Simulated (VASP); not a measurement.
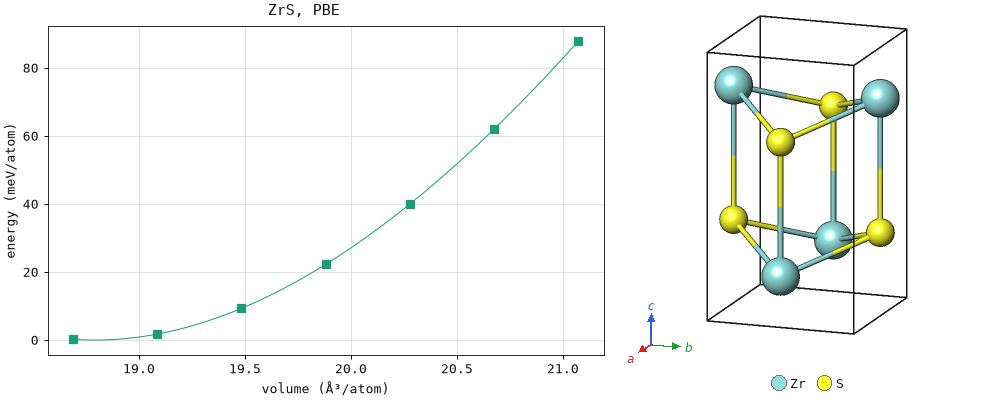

The picture above shows the energy against volume for ZrS, space group P4/nmm (No. 129). The conventional cell is drawn beside the plot.

Starting cell:
```yaml
crystal:
  lattice:
    - [3.55000, 0.00000, 0.00000]
    - [0.00000, 3.55000, 0.00000]
    - [0.00000, 0.00000, 6.31000]
  atoms:
    - { symbol: Zr, position: [0.50000, 0.00000, 0.81000] }
    - { symbol: Zr, position: [0.00000, 0.50000, 0.19000] }
    - { symbol: S, position: [0.50000, 0.00000, 0.31000] }
    - { symbol: S, position: [0.00000, 0.50000, 0.69000] }
```

Computed with VASP 6.6.1: plane-wave DFT, no spin polarisation; energies at scaled volumes of the given cell, shape and fractions fixed, counted from the fit's minimum, third-order Birch-Murnaghan fit. Level: PBE.

- k mesh: 8×8×4
- occupations: Fermi–Dirac
- smearing width: 0.05 eV
- potentials: VASP PAW PBE potentials, recommended
- wave cutoff: 520 eV

From this curve and the settings, what does the calculation give for the pressure at the same points?

The pressure falls from 0.62 GPa at volume 18.69 Å³/atom to −11.20 GPa at 21.07 Å³/atom, and changes sign near 18.78 Å³/atom.

```tsv
volume (Å³/atom)	pressure (GPa)
18.69	0.62
19.09	-1.95
19.48	-4.24
19.88	-6.29
20.28	-8.12
20.68	-9.74
21.07	-11.20
```

Note: the atomic fractions, and in a volume scan the shape, are frozen while scaling, which makes layered, chain and framework solids too stiff.

Wall time of the runs with 4 atoms in the input: PBE equation of state (7 runs), 61 s to 8 min each; PBE single point, 68 s. They ran on one MPI rank of Intel Xeon Platinum 8488C (Sapphire Rapids). Launch command: `mpirun -np 1 vasp_std > vasp.out`. Each time covers all that its run computed. The hosts were shared with other jobs.
